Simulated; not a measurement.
# HfS2 (slab): what the fields show

Input

```
crystal:
  lattice:
    - [3.6514120407, 0.0, 0.0]
    - [0.0, 6.8573390589, 0.0]
    - [0.0, 0.0, 26.5947904854]
  atoms:
    - { symbol: S, position: [0.0, 0.2109874413, 0.2820101179] }
    - { symbol: Hf, position: [0.5, 0.0, 0.3216446419] }
    - { symbol: S, position: [0.0, 0.7890125587, 0.3612791659] }
    - { symbol: S, position: [0.5, 0.2109874413, 0.4009136899] }
    - { symbol: Hf, position: [0.0, 0.0, 0.440548214] }
    - { symbol: S, position: [0.5, 0.7890125587, 0.480182738] }
    - { symbol: S, position: [0.0, 0.2109874413, 0.519817262] }
    - { symbol: Hf, position: [0.5, 0.0, 0.559451786] }
    - { symbol: S, position: [0.0, 0.7890125587, 0.5990863101] }
    - { symbol: S, position: [0.5, 0.2109874413, 0.6387208341] }
    - { symbol: Hf, position: [0.0, 0.0, 0.6783553581] }
    - { symbol: S, position: [0.5, 0.7890125587, 0.7179898821] }
basis:
  ecutwfc: 420
kpoints:
  mp_grid: { grid: [7, 4, 1] }
hamiltonian:
  xc: pbe
scf:
  occupations: { method: gaussian, width: 0.05 }
output:
  forces: true
  eigenvalues: true
  write_density: true
  write_potential: true
  elf: true
  volumetric_format: npy
relax:
  adjacent_minimum: "off"
  f_tol: 0.02
  max_steps: 60
efield:
  axis: 3
  dipole_correction: true
  ramp_width: 0.04
```

Command:

```sh
dft run input.yaml --threads 1 --pin off --max-ram 2560MiB --backend cpu --events-out ev --progress --plain --runs-dir out
```

The fields are those of the run's last geometry, not of the input's.

The calculation used an electronic-structure code, DFT PBE, scalar-relativistic, plane waves, PAW.

In a PAW calculation such maps are meaningful between the atoms, not at the nuclei.

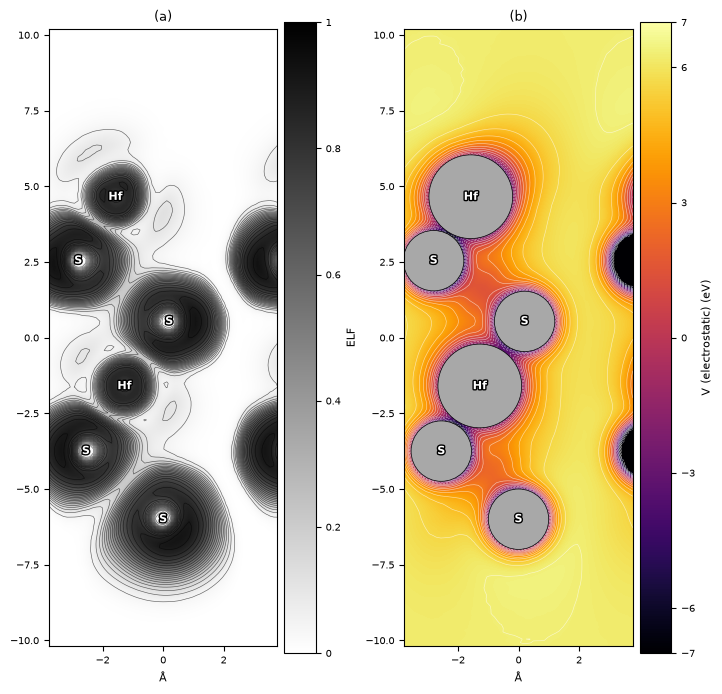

Figure 1. (a) electron localisation function; (b) electrostatic potential energy of an electron on the (100) plane of the calculation cell, a cut from vacuum to vacuum. Grey discs cover the atomic cores in the potential map.

> What does the map show?

- The plane passes through S and Hf nuclei.
- Hf–S (2.44 Å): the ELF peaks at about 0.85 in the valence shell of S, 0.8 Å from its nucleus, and is about 0.45 at the midpoint.
- Hf–S (2.50 Å): the ELF peaks at about 0.85 in the valence shell of S, 0.8 Å from its nucleus, and is about 0.40 at the midpoint.
- Hf–S (2.60 Å): the ELF peaks at about 0.85 in the valence shell of S, 0.8 Å from its nucleus, and is about 0.40 at the midpoint.
- The features right at Hf lie inside the PAW spheres, where the map follows smoothed inner orbitals and isn't to be read closely.
- Outside the cores the potential energy rises away from the atoms and is highest in the vacuum; its zero is arbitrary.

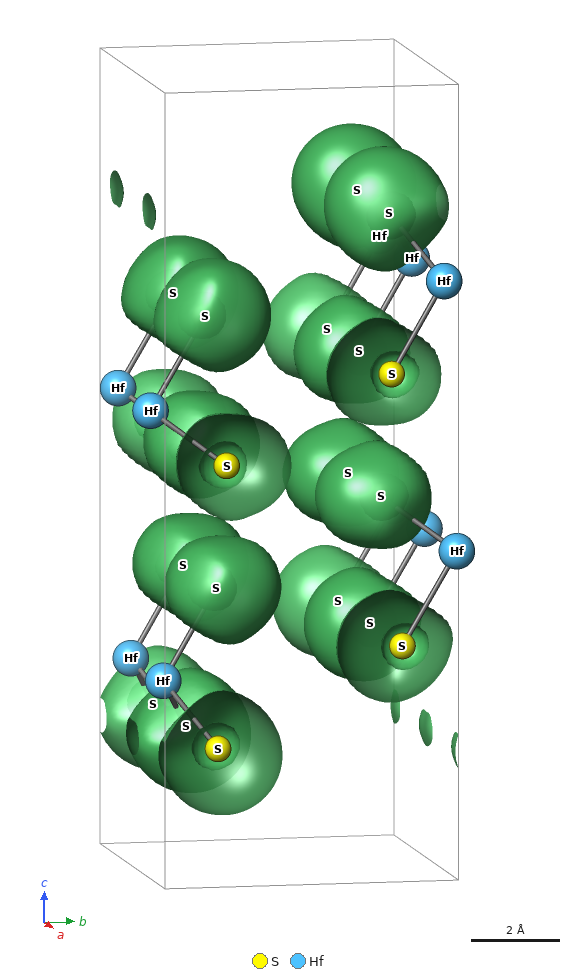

Figure 2. Isosurface of the ELF at 0.7 (green), seen slightly off an axis. Only the valence region is drawn (cores and ρ < 0.01 e/Å³ removed). Sticks mark near contacts.

> What do the ELF domains correspond to?

At this value the surface marks out eight regions wrapped around S (the valence shell of each), counted in one cell of 12 atoms. Counts are for one cell; the picture repeats the cell along the surface.

> Does the calculation make it a metal, or give it a gap?

It is gapped, with a Kohn–Sham gap of 1.5 eV at the computed k-points (the band edges may lie off the mesh, which would make the gap smaller).

The PBE relaxation behind this (12 atoms in its input) took 10 min of wall time on one thread of Intel Xeon Platinum 8488C (Sapphire Rapids), with a peak memory of 1.1 GiB. The host was shared with other jobs. The program was a development build.
